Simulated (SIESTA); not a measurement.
## Energy of ZrN along an even scaling of the cell

System: ZrN (Fm-3m, 2 atoms in the cell).
Method: Kohn-Sham DFT of a periodic cell, PBEsol, PseudoDojo 0.4 standard, converted to PSML, no spin polarisation (SIESTA 5.4.2).

The 7 runs differ only in the geometry, by an even scaling of the cell at fixed fractional positions. The structure derives from an entry of the Crystallography Open Database.

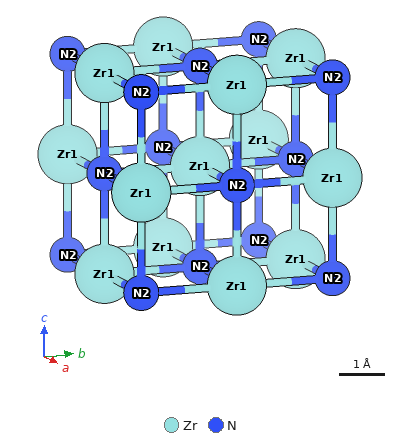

Figure 1. The structure of run 4 (ball-and-stick view of the cell 4 times as large as that of the calculation, set on its symmetry axes, seen slightly off an axis; atoms are numbered from 1 in the order of the input). An atom can appear more than once, as a periodic image.

### Input of run 4
```
SystemName                      ZrN
SystemLabel                     ZrN
NumberOfSpecies                 2
NumberOfAtoms                   2
%block ChemicalSpeciesLabel
  1  40 Zr
  2   7 N
%endblock ChemicalSpeciesLabel

LatticeConstant                 1.0 Ang
%block LatticeVectors
     0.0000000000     2.3000000000     2.3000000000
     2.3000000000     0.0000000000     2.3000000000
     2.3000000000     2.3000000000     0.0000000000
%endblock LatticeVectors
AtomicCoordinatesFormat         Fractional
%block AtomicCoordinatesAndAtomicSpecies
     0.5000000000     0.5000000000     0.5000000000  1  Zr
     0.0000000000     0.0000000000     0.0000000000  2  N
%endblock AtomicCoordinatesAndAtomicSpecies

%block kgrid.MonkhorstPack
   10   0   0  0.0
    0  10   0  0.0
    0   0  10  0.0
%endblock kgrid.MonkhorstPack
XC.Functional                   GGA
XC.Authors                      PBEsol
PAO.BasisSize                   DZP
PAO.EnergyShift                 0.003 Ry
Mesh.Cutoff                     800 Ry
OccupationFunction              FD
ElectronicTemperature           0.05 eV
MaxSCFIterations                120
SCF.MustConverge                false
SCF.Mixer.Method                Pulay
SCF.Mixer.Weight                0.25
SCF.Mixer.History               8
SCF.DM.Tolerance                5.0e-05
SCF.H.Tolerance                 1.0e-03 eV
WriteForces                     true
Charge.Mulliken                 end
%block PAO.Basis
  Zr 5
  n=4 0 2
    3.497 0.000
  n=5 0 2
    8.986 0.000
  n=4 1 2
    4.065 0.000
  n=5 1 1
    8.986
  n=4 2 2
    7.326 0.000
%endblock PAO.Basis
```

Command:
```bash
siesta < ZrN.fdf > ZrN.out 2>&1
```

Run 2 differs from it as follows:
```diff
-     0.0000000000     2.3000000000     2.3000000000
-     2.3000000000     0.0000000000     2.3000000000
-     2.3000000000     2.3000000000     0.0000000000
+     0.0000000000     2.2689151084     2.2689151084
+     2.2689151084     0.0000000000     2.2689151084
+     2.2689151084     2.2689151084     0.0000000000
```

### Results, with one run withheld

| run | volume per atom (Å³) | free energy per atom, from the lowest run given (meV) | pressure (GPa) |
| --- | --- | --- | --- |
| 1 | 11.437 | 21.42 | 13.40 |
| 2 | 11.680 | ? | ? |
| 3 | 11.924 | 0.00 | 1.18 |
| 4 | 12.167 | 2.37 | −4.11 |
| 5 | 12.410 | 12.21 | −8.77 |
| 6 | 12.654 | 28.79 | −12.94 |
| 7 | 12.897 | 51.44 | −16.77 |

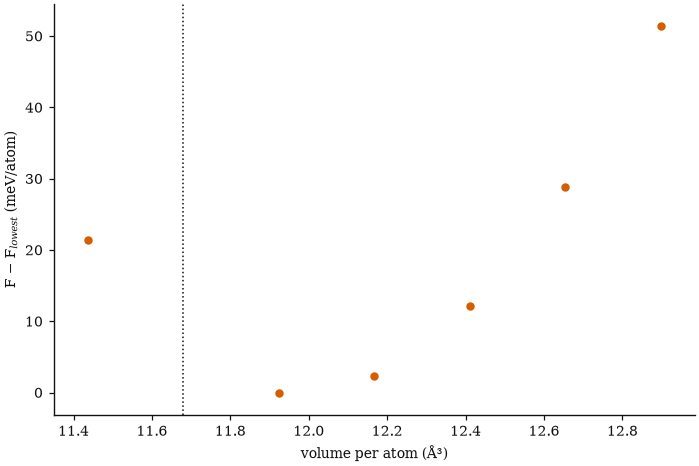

Figure 2. Free energy per atom of the runs given; the dotted line marks run 2.

What should run 2 give?

A cubic polynomial in V^(−2/3) (the Birch–Murnaghan form), fitted to the 6 runs given, misses them by at most 0.03 meV per atom. With x = V^(−2/3) − 0.18836 Å⁻², it reads F = 4.3056 − 3291.6 x + 6.0567e+05 x² + 5.6444e+05 x³ (meV per atom). At run 2 it gives 6.06 meV per atom, and the run itself gives 6.07. The slope of the fit gives a pressure −dF/dV of 6.94 GPa there, and the run prints 6.98 GPa. The fit has its minimum at 11.974 Å³ per atom, where V d²F/dV² gives 265 GPa: the bulk modulus at this level, since symmetry fixes the shape and the positions.

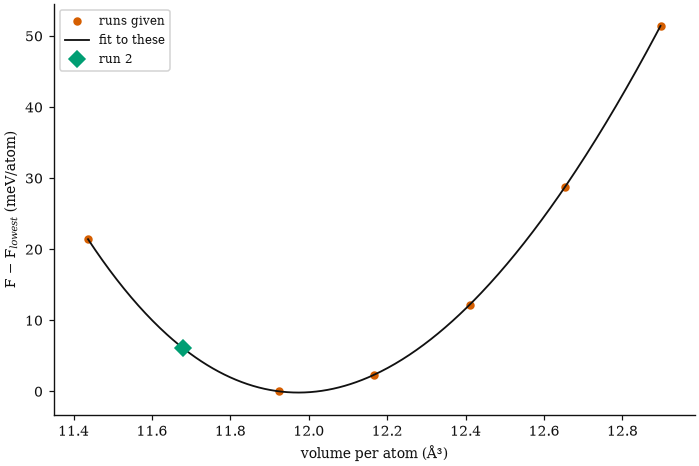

Figure 3. The fit and the withheld run.

### Some lines of the output (run 2)
```
[...]
outcell: Cell volume (Ang**3)        :     23.3606
stepf: Fermi-Dirac step function
siesta: Etot    =     -1657.320895
siesta: FreeEng =     -1657.324928
        iscf     Eharris(eV)        E_KS(eV)     FreeEng(eV)     dDmax    Ef(eV) dHmax(eV)
siesta: E_KS(eV) =            -1661.4308
siesta: E_KS - E_eggbox =     -1661.4308
siesta: Etot    =     -1661.430750
siesta: FreeEng =     -1661.435772
siesta:         Fermi =      -6.375067
siesta: Cell volume =         23.360640 Ang**3
    Orbital volume contribution        =           2.210586 eV
```

Notes: Points of doubt noted for this run: mulliken charges mean little with such far-reaching orbitals. The cell holds an odd number of electrons but the run has no spin polarisation. With a small basis of atomic orbitals these values can differ much from converged plane-wave results.

Timing: 7 timed runs behind this (PBEsol single point; inputs of 2 atoms) took 70 to 87 s of wall time each (median 76 s), on one thread of Arm Neoverse V1. Launch command of the longest: `siesta ZrN.fdf > ZrN.out 2>&1`. The hosts were shared with other jobs, which can slow a run.
